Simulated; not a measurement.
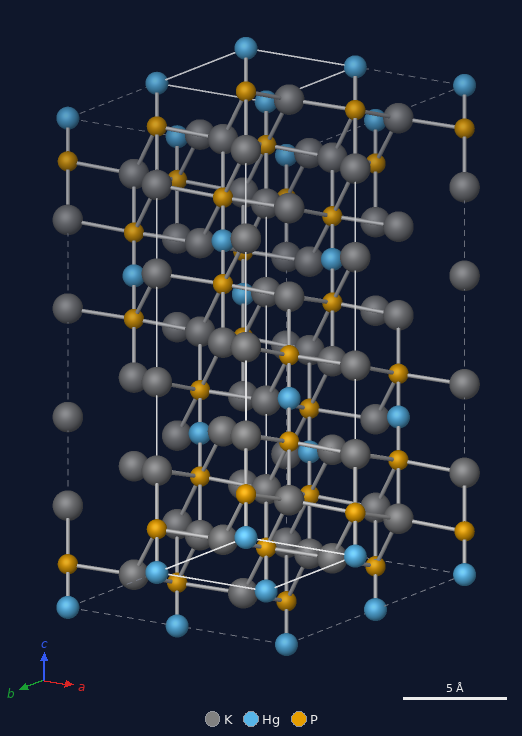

Ball-and-stick model, viewed from a general direction. The drawing covers 2×2×1 cells, and the solid lines enclose one conventional unit cell. Cell: a = 5.688 Å, b = 5.688 Å, c = 27.060 Å, α = 90.00°, β = 90.00°, γ = 120.00°.

Notes on the structure:

The stoichiometry is K4HgP2. Space group: R-3m (No. 166). Lattice: rhombohedral (trigonal R). It has 21 atoms to the cell (12 K, 3 Hg, 6 P). The neighbours of Hg are two P in a linear arrangement at about 2.4 Å. The coordination shell of P holds seven K and one Hg in a distorted cubic arrangement (about 3.2 to 3.4 Å to K, 2.4 Å to Hg). K takes two kinds of site: 6c with three P at about 3.4 Å; 6c with four P in a distorted tetrahedral arrangement at about 3.2 to 3.4 Å. With all bonds counted the structure is a three-dimensional framework. Leaving out the bonds to K, what remains is separate HgP2 groups.

The structure is a structure as deposited in the Crystallography Open Database, scaled to 100.9 % of the listed volume; no relaxation was done. It went into a calculation with the program.

Timing: the run behind this (7 atoms in its input) took 51 s on one thread (processor not recorded). The program was a development build.
